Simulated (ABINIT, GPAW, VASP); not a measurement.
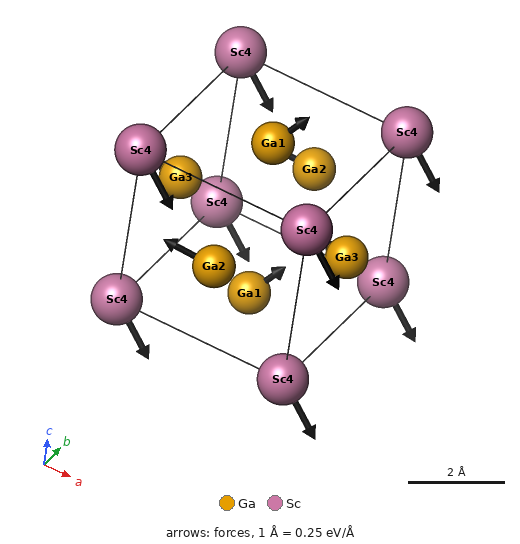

ScGa₃ (4 atoms) with its atoms moved off their places at random, by some hundredths of an ångström. The arrows are the forces from ABINIT (JTH PAW PBE v2.0). The parent cell is a structure as deposited in the Crystallography Open Database.

```
Ga Sc
1.0
     4.09500    0.00000    0.00000
     0.00000    4.09500    0.00000
     0.00000    0.00000    4.09500
Ga Sc
3 1
Direct
  0.49546 0.49556 0.99479
  0.50972 0.00018 0.50113
  0.00816 0.49737 0.50501
  0.99665 0.99769 0.00826
```

The same cell was run in three programs or potential sets. Alike in all runs: functional PBE; k mesh 7 × 7 × 7 on the run's cell of 4 atoms; occupations fermi-dirac, width 0.05 eV; no spin polarisation; no spin-orbit coupling. The table gives the size of the force on each atom, with the net force on the cell removed.

| program | force on Ga1 (eV/Å) | force on Ga2 (eV/Å) | force on Ga3 (eV/Å) | force on Sc4 (eV/Å) |
| --- | --- | --- | --- | --- |
| ABINIT (JTH PAW PBE v2.0) | 0.148 | 0.196 | 0.079 | 0.231 |
| GPAW (PAW data 1.2.1) | 0.163 | 0.197 | 0.088 | 0.230 |
| VASP (PBE potentials, release 64 Ga_d, Sc_sv) | ? | ? | ? | ? |

### What does VASP (PBE potentials, release 64 Ga_d, Sc_sv) give?

0.149 eV/Å on Ga1, 0.198 eV/Å on Ga2, 0.079 eV/Å on Ga3 and 0.232 eV/Å on Sc4. The medians of the other rows are 0.155, 0.197, 0.083, 0.230 eV/Å.

### How well do the programs agree?

The force on Sc4, the largest, spans 0.230 to 0.232 eV/Å. Against the median force vectors, the rows deviate by 0.001 eV/Å rms as a rule, and GPAW (PAW data 1.2.1) most, by 0.009 eV/Å. With one functional throughout, the spread comes from potentials, basis sets and numerical settings. Deviations count direction as well as size.

Wall times with 4 atoms in the input: PBE single point in GPAW, 2.1 min on one thread of Arm Neoverse V2. The times give a sense of scale. The hosts were shared with other jobs.
